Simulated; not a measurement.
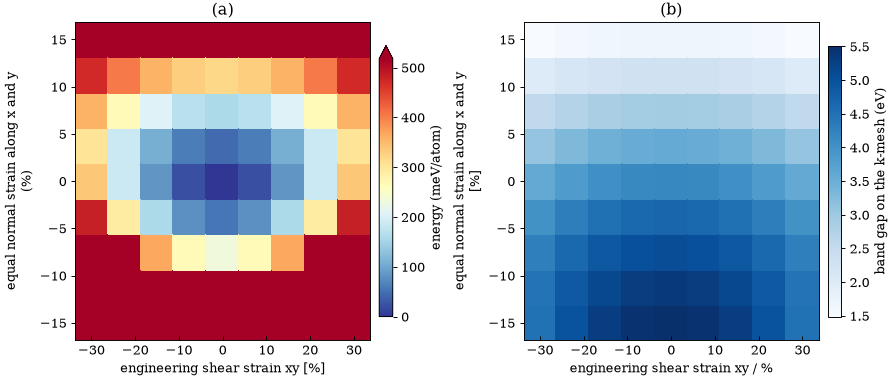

Al2O3 (Cmc2_1, No. 36; 10 atoms in the cell). 
- The energy is mapped over two homogeneous strains (x along [1 0 0], y along [0 1 0], z along [0 0 1] of the conventional cell).
- Coordinates scanned: (1) engineering shear strain xy; (2) equal normal strain along x and y.
- Nothing is relaxed (fractional coordinates fixed).
- The scan uses a 9 × 9 grid; 45 points were computed and 36 follow by symmetry.
- Points are written as (first, second).
- All energies are given in meV/atom relative to the lowest grid point.
- The calculation used an electronic-structure code, DFT PBE, scalar-relativistic, plane waves, PAW. Settings: cutoff 520 eV, k-mesh 6×6×6, gaussian smearing 0.05 eV, no spin polarisation.

Panel (a) is the energy; panel (b) is the computed band gap on the k-mesh, in eV.

The picture shows one coloured cell a grid point, one colour for all values above the top of the scale.

### How does the band gap on the k-mesh vary over the map, and what is it at the lowest grid point?

It runs from 1.49 eV at (−30.0 %, 15.00 %) to 5.51 eV at (0.0 %, −15.00 %). At the lowest grid point, (0.0 %, 0.00 %), it is 4.17 eV.

```
second ↓, first →  −30.0  −22.5  −15.0  −7.5   0.0   7.5  15.0  22.5  30.0
            15.00   1.49   1.58   1.64  1.67  1.68  1.67  1.64  1.58  1.49
            11.25   2.02   2.14   2.23  2.29  2.30  2.29  2.23  2.14  2.02
             7.50   2.56   2.73   2.85  2.92  2.94  2.92  2.85  2.73  2.56
             3.75   3.09   3.30   3.45  3.54  3.58  3.54  3.45  3.30  3.09
             0.00   3.58   3.84   4.02  4.13  4.17  4.13  4.02  3.84  3.58
            −3.75   4.00   4.30   4.52  4.64  4.68  4.64  4.52  4.30  4.00
            −7.50   4.29   4.64   4.89  5.02  5.07  5.02  4.89  4.64  4.29
           −11.25   4.47   4.87   5.15  5.30  5.34  5.30  5.15  4.87  4.47
           −15.00   4.50   4.98   5.29  5.46  5.51  5.46  5.29  4.98  4.50
```

PAW datasets: the set soft_1.

The run behind this (10 atoms in its input) took 5.7 min on 4 threads of Intel Xeon Gold 6455B (Sapphire Rapids). The command was `dft run input.yaml --threads 4 --pin off --max-ram 8192MiB --backend cpu --events-out ev --progress --plain --runs-dir out`. The host was shared with other jobs. The program was a development build.
